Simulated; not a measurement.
**NbC: densities and their changes**

Space group Fm-3m; the calculation finds a residual pressure of about 3 GPa at this fixed cell.

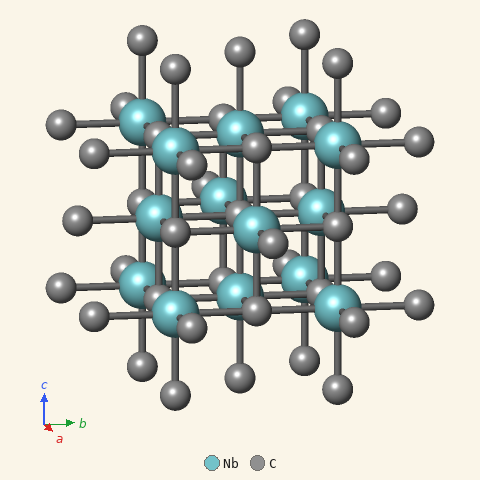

The conventional cell.

```yaml
crystal:
  lattice:
    - [4.46910, 0.00000, 0.00000]
    - [0.00000, 4.46910, 0.00000]
    - [0.00000, 0.00000, 4.46910]
  atoms:
    - { symbol: Nb, position: [0.00000, 0.00000, 0.00000] }
    - { symbol: Nb, position: [0.50000, 0.50000, 0.00000] }
    - { symbol: Nb, position: [0.50000, 0.00000, 0.50000] }
    - { symbol: Nb, position: [0.00000, 0.50000, 0.50000] }
    - { symbol: C, position: [0.50000, 0.00000, 0.00000] }
    - { symbol: C, position: [0.00000, 0.50000, 0.00000] }
    - { symbol: C, position: [0.00000, 0.00000, 0.50000] }
    - { symbol: C, position: [0.50000, 0.50000, 0.50000] }
```

Method: DFT PBE, scalar-relativistic, plane waves, PAW.

Core electrons are frozen (PAW), so the maps are meaningful between the atoms, not at the nuclei.

## 1. Bonding charge

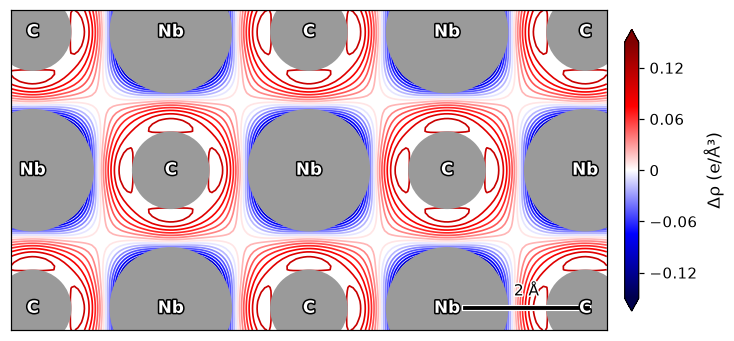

*Bonding charge density, ρ(crystal) − Σ ρ(neutral atoms): a map on the (100) plane of the conventional cell, with grey discs over the atomic cores. Cores are masked to 1.0 Å (Nb) and 0.6 Å (C).*

**Where does charge go when the atoms form this crystal?**

C–Nb (2.23 Å): Δρ is +0.02 e/Å³ at the midpoint (close to a masked core, so read it with care).
Nb–Nb (3.16 Å): Δρ is +0.014 e/Å³ at the midpoint.
Over the whole cell, outside the masked cores, the largest gain, 0.12 e/Å³, lies 0.7 Å from a carbon nucleus, and the largest loss lies at the edge of the masked core of Nb.
The rearranged charge, half the integral of |Δρ|, is about 0.32 e an atom.
Bader charges: Nb +1.75 and C −1.75 e.

## 2. States by energy

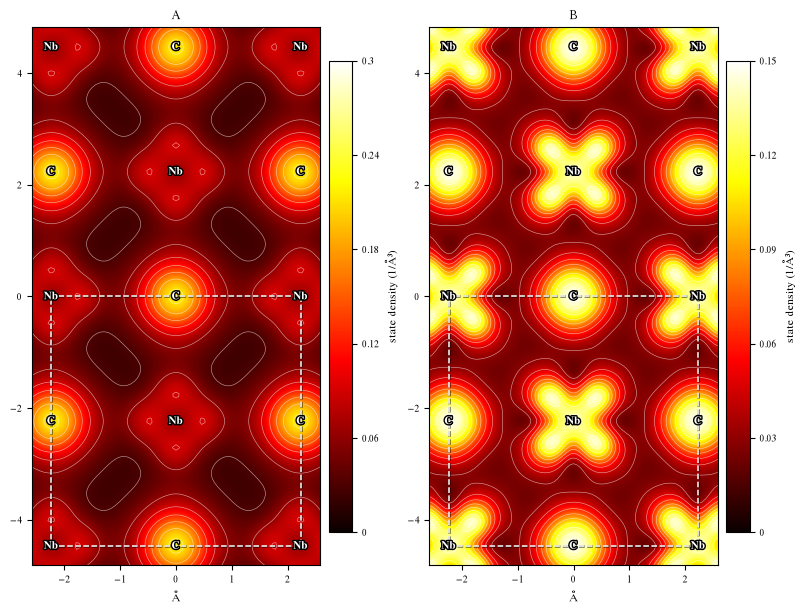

NbC: densities of the states in two energy windows, on the (001) plane of the conventional cell.

**The windows, about the Fermi level, are −5.1 to −2.5 eV and −0.25 to +0.25 eV. Which panel shows which?**

Panel A: −5.1 to −2.5 eV, the middle third of the occupied valence band, mainly Nb 4d (50 %) and C 2p (45 %).
Panel B: −0.25 to +0.25 eV, the states at the Fermi level, mainly Nb 4d (70 %) and C 2p (25 %).
The characters are Löwdin shares on a minimal set of atomic orbitals.

## 3. Change of volume

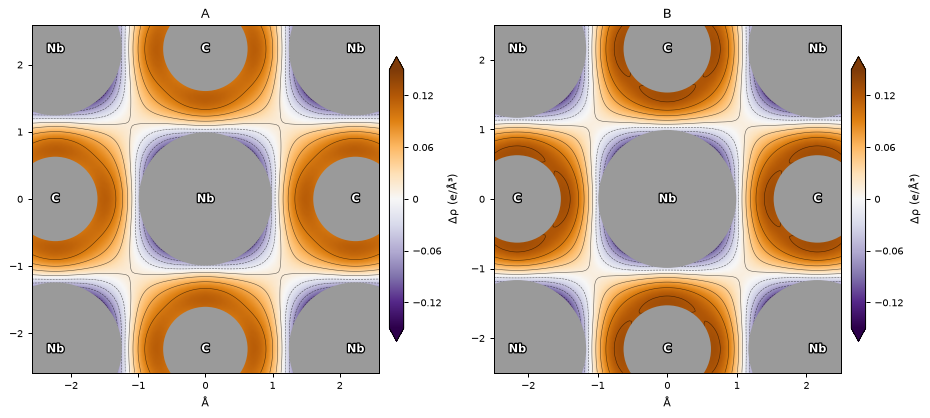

NbC: deformation density on the (001) plane of the conventional cell at two volumes, with the same fractional coordinates and one colour scale. Grey discs cover the cores. Panel B has 90 % of the volume of panel A.

**How do bonds, bonding charge and pressure respond to this change of volume?**

The pressure is 3 GPa in A and 44 GPa in B. Bader charges in A: Nb +1.75 and C −1.75 e; in B: Nb +1.73 and C −1.73 e. The rearranged charge is 0.32 e an atom in A and 0.32 e in B.

## 4. Putting it together

Charge passes from Nb (Pauling electronegativity 1.60) to C (2.55), the direction that the scale predicts. The two pressures give a mean stiffness −ΔP/Δln V of about 391 GPa over this range, with the atoms held at their fractional positions.

Time and hardware: 3 timed runs behind this (inputs of 2 atoms) took 2.1 to 13 s of wall time each, on one thread of Arm Neoverse V1. Launch command: `dft run input.yaml --threads 1 --pin off --max-ram 2560MiB --backend cpu --events-out ev --progress --plain --runs-dir out`. The hosts were shared, and the program was a development build.
